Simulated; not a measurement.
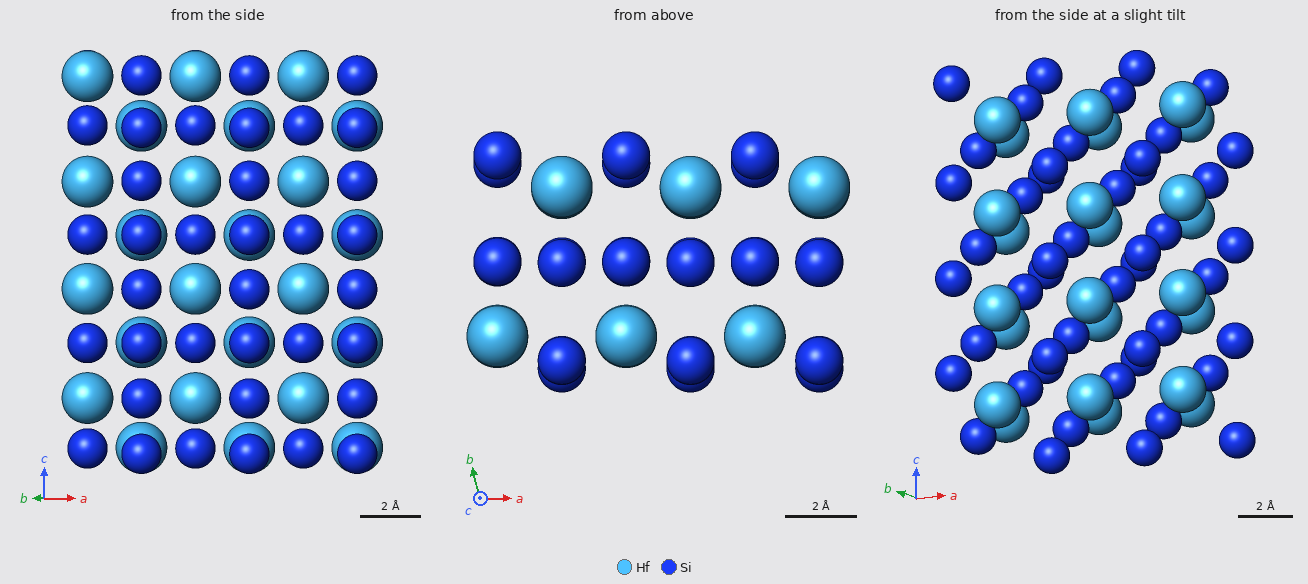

A spheres-only picture of a periodic slab, seen from the side, from above and from the side at a slight tilt. The surface normal points up in side views; the vacuum is left out. 3×1 cells are drawn in the plane, with atoms at the edges repeated.

The cell holds 8 Hf, 16 Si. The slab was cut from bulk HfSi2 (Cmcm).

> What do the upper and lower surfaces expose?

The top face ends in Hf and Si, the bottom face in Hf and Si. The two faces are alike.

> What is its extent along the surface normal?

About 13 Å from the lowest to the highest atom.

> Write the layer sequence, upper face first.

Eight planes: HfSi2 / HfSi2 / HfSi2 / HfSi2 / HfSi2 / HfSi2 / HfSi2 / HfSi2.

> On which plane does the slab lie?

(0 0 1).

Method used: DFT PBEsol, scalar-relativistic, plane waves, PAW. It ran with E_cut = 420 eV, k-grid 10×5×1, Gaussian smearing of 0.1 eV, no spin polarisation.

> Predict the work functions of both surfaces.

4.35 eV on both faces.

The structure comes from a structure based on an entry of the Crystallography Open Database, from which, or from its relaxed cell, a slab was cut. The atoms were relaxed in a fixed cell with the program, DFT PBEsol, scalar-relativistic, plane waves, PAW.

The PBEsol relaxation behind this (24 atoms in its input) took 32 min on 2 threads of Arm Neoverse V2, with a peak memory of 3 GiB. Command: `dft run input.yaml --threads 2 --pin off --max-ram 5120MiB --backend cpu --events-out ev --progress --plain --runs-dir out`. The host was shared with other jobs. The program was a development build.
